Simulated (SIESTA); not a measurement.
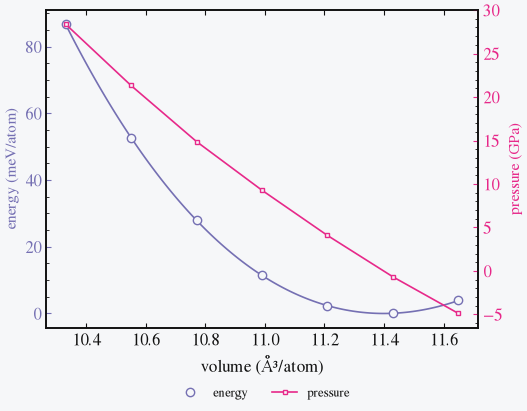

Figure. Energy and pressure against volume for ZrO₂, space group Fm-3m (No. 225).

A third-order Birch–Murnaghan fit gives V0 = 11.40 Å³/atom, B0 = 234 GPa and B′ = 4.2. The energy is 86.76 meV/atom at volume 10.33 Å³/atom and 3.92 meV/atom at 11.65 Å³/atom; the lowest computed point is at volume 11.43 Å³/atom (0.00 meV/atom), and no other minimum shows. The pressure falls from 28.39 GPa at volume 10.33 Å³/atom to −4.89 GPa at 11.65 Å³/atom, and changes sign near 11.40 Å³/atom.

How it was computed, with SIESTA 5.4.2: DFT in numerical atomic orbitals with pseudopotentials, no spin polarisation; energies at scaled volumes of the given cell, shape and fractions fixed, counted from the fit's minimum, third-order Birch-Murnaghan fit. Level: PBE.

- k mesh: 9×9×9
- occupations: Fermi–Dirac
- smearing width: 0.05 eV
- potentials: PseudoDojo 0.4 standard, converted to PSML
- program settings: basis DZP, mesh cutoff 800 Ry

Cell as given: a = 3.599 Å, b = 3.599 Å, c = 3.599 Å, α = 60.00°, β = 60.00°, γ = 60.00°; 3 atoms.

Caveats: mulliken charges of long orbitals.

The PBE equation of state behind this (3 atoms in its input) took 7.3 min on one thread of Arm Neoverse V2. The host was shared, so the time is rough.
